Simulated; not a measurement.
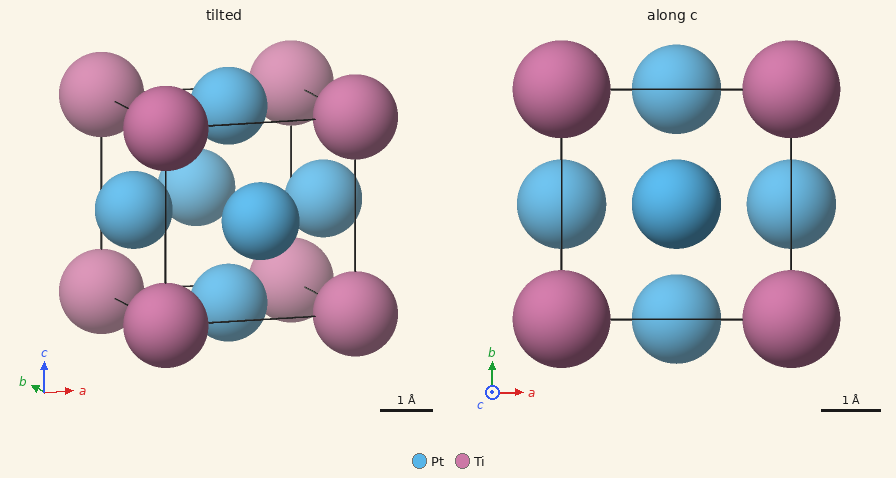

TiPt₃, Cu₃Au (L1₂) type, space group Pm-3m (No. 221), a = 3.897 Å, b = 3.897 Å, c = 3.897 Å, α = 90.00°, β = 90.00°, γ = 90.00°. View slightly off an axis and along the c axis, drawn as a spheres-only model. Atoms at the boundary of the conventional unit cell (the box) are drawn once for each face, edge or corner they touch. This one geometry was run with eight functionals. The cell is a structure as deposited in the Crystallography Open Database.

Alike in all runs: unnamed code; potentials built-in PAW; cutoff 420 eV; k mesh 4 × 4 × 4 on the run's cell of 4 atoms; occupations fermi-dirac, width 0.05 eV; no spin polarisation; no spin-orbit coupling. All runs are metallic.

```tsv
level	pressure (GPa)
PBE0	?
RPBE	14.1
revPBE	12.9
PBE	9.9
BLYP	22.3
PBEsol	0.3
LDA	-5.3
HSE06	2.1
```

Q: Fill in the row of PBE0.

A: Pressure 2.2 GPa. That is between HSE06 and PBE in pressure.

Q: Order the levels by the equilibrium volume that these pressures point to, smallest first.

A: LDA (-5.3 GPa), PBEsol (0.3 GPa), HSE06 (2.1 GPa), PBE0 (2.2 GPa), PBE (9.9 GPa), revPBE (12.9 GPa), RPBE (14.1 GPa), BLYP (22.3 GPa). A higher pressure at one volume points to a larger equilibrium volume, as long as the bulk moduli are alike; rows a few tenths of a GPa apart can't be told apart.

Notes on single rows: PBE0 and HSE06: the k mesh is coarse (spacing up to 0.40 Å⁻¹), so the values aren't converged, least of all with exact exchange.

Caveat: the k mesh is coarse (spacing up to 0.40 Å⁻¹), so the values aren't converged; rows whose functional differs from that of their potentials carry a shift in pressure and volume, which can reorder them; spin-orbit coupling is left out, which matters for Pt, if less for volumes and forces than for levels.

Time and hardware: 8 timed runs behind this (inputs of 4 atoms) took 4.1 to 60 s of wall time each (median 4.4 s), on 2 threads of Intel Xeon at 2.5 GHz (Skylake/Cascade Lake). Launch command: `dft run input.yaml --threads 2 --pin off --max-ram 5632MiB --backend cpu --events-out ev --progress --plain --runs-dir out`. The hosts were shared with other jobs. The program was a development build.
